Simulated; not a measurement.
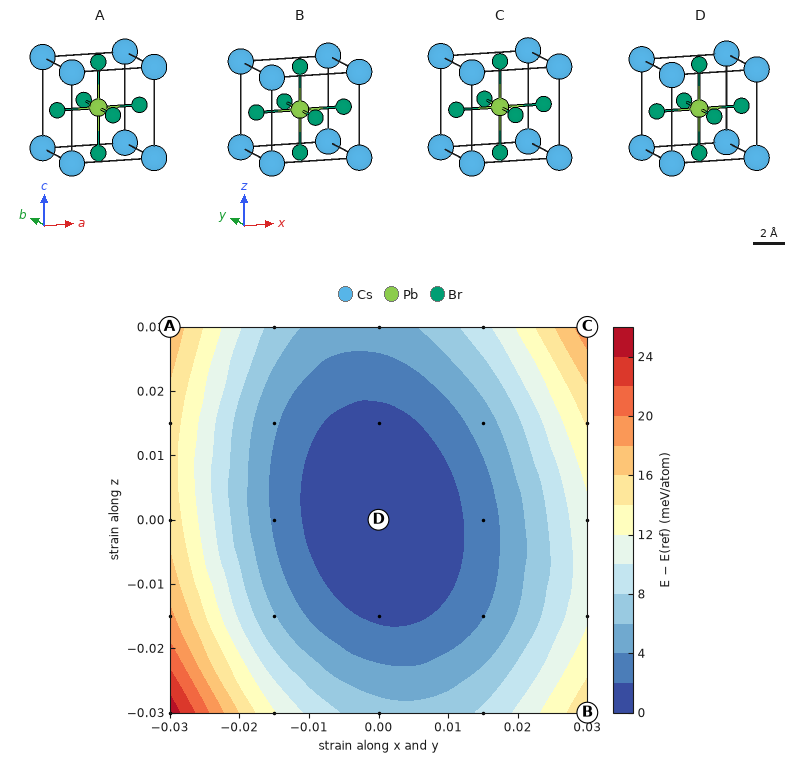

Energy scan for solid CsPbBr$_{3}$ (Pm-3m), in which the cell is strained equally along x and y and separately along z, with the atoms kept at their fractional coordinates. x, y and z are the Cartesian axes of the input. The map is interpolated between the computed points (dots). The lettered frames are marked on it. A ball-and-stick model of the cell of the calculation, seen slightly off an axis.

Level of theory: DFT PBEsol, scalar-relativistic, plane waves, PAW. Set-up: plane-wave cutoff 420 eV; k-point mesh 6 × 6 × 6; occupations gaussian; smearing width 0.05 eV; no spin polarisation. Energies (free energies at the smearing named) are counted from the cell as listed in its source, which wasn't relaxed.

**What does the map show?**

In pairs of (strain along x and y; strain along z): the lowest computed point lies at (0.000, 0.000) (0.0 meV/atom), the highest at (−0.030, −0.030) (25.3 meV/atom). The valley is tilted: raising the in-plane strain is made harder by raising the strain along z. Over the ranges scanned the energy rises more along the first axis, the in-plane strain. The pressure runs from −1.5 GPa at (0.030, 0.030) to 2.5 GPa at (−0.030, −0.030). The frames lie at A (−0.030, 0.030): 17.5 meV/atom, B (0.030, −0.030): 15.5 meV/atom, C (0.030, 0.030): 19.2 meV/atom, D (0.000, 0.000): 0.0 meV/atom.

The computed points:

Rows: strain along x and y; columns: strain along z; values in meV/atom.

|  | −0.030 | −0.015 | 0.000 | 0.015 | 0.030 |
| --- | --- | --- | --- | --- | --- |
| −0.030 | 25.3 | 18.5 | 15.3 | 15.1 | 17.5 |
| −0.015 | 12.1 | 6.1 | 3.7 | 4.3 | 7.3 |
| 0.000 | 6.9 | 1.7 | 0.0 | 1.3 | 5.1 |
| 0.015 | 8.3 | 3.9 | 3.0 | 5.0 | 9.4 |
| 0.030 | 15.5 | 11.7 | 11.5 | 14.2 | 19.2 |

Run times: 25 of the runs behind this (PBEsol single point; inputs of 5 atoms) took 3.5 to 8.6 s of wall time each (median 6.5 s), on one thread of Intel Xeon 6975P-C (Granite Rapids). Launch command: `dft run input.yaml --threads 1 --pin off --max-ram 2560MiB --backend cpu --events-out ev --progress --plain --runs-dir out`. The hosts were shared, so the times are rough. The program was a development build.
